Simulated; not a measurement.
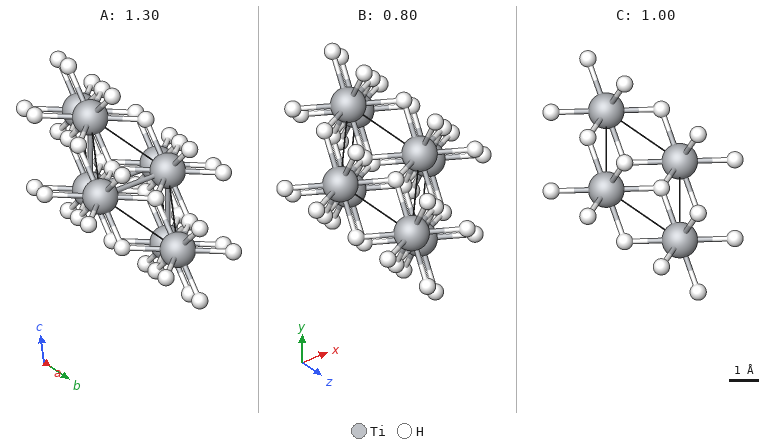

A scan of a crystal of TiH2 (I4/mmm): the ratio of the cell's length along z to its lengths across, counted as 1 for the reference, is changed at fixed volume (a c/a path), with the atoms kept at their fractional coordinates. x, y and z are the Cartesian axes of the input. The picture is a ball-and-stick view of the cell of the calculation, seen along the a axis.

Method: DFT PBEsol, scalar-relativistic, plane waves, PAW. Set-up: plane-wave cutoff 420 eV; k-point mesh 24 × 24 × 24; occupations gaussian; smearing width 0.15 eV; no spin polarisation. Energies (free energies at the smearing named) are counted from the cell as listed in its source, which wasn't relaxed.

Question: Order these geometries by energy, lowest first.

Answer: Lowest first: C (the relative ratio 1.00, 0.0 meV/atom), A (the relative ratio 1.30, 33.0 meV/atom), B (the relative ratio 0.80, 64.8 meV/atom). Over the whole scan: the lowest computed point lies at the relative ratio 1.00 (0.0 meV/atom). Further local minima among the points: 1.10 (0.2 meV/atom). At the ends of the scan the energy is 64.8 meV/atom (0.80) and 33.0 meV/atom (1.30). The unrelaxed reference is under a pressure of −5.5 GPa. The distortion keeps the space group I4/mmm. At the relative ratio 1.30 the cell of the drawing goes a 3.106 → 3.277 Å, b 3.106 → 3.277 Å, c 3.106 → 3.277 Å, α 118.1° → 127.0°, β 118.1° → 127.0°, γ 93.2° → 78.3°.

Run times: 9 of the runs behind this (PBEsol single point; inputs of 3 atoms) took 15 to 24 s of wall time each (median 16 s), on one thread of Arm Neoverse V1. Launch command: `dft run input.yaml --threads 1 --pin off --max-ram 2560MiB --backend cpu --events-out ev --progress --plain --runs-dir out`. The hosts were shared, and the program was a development build.
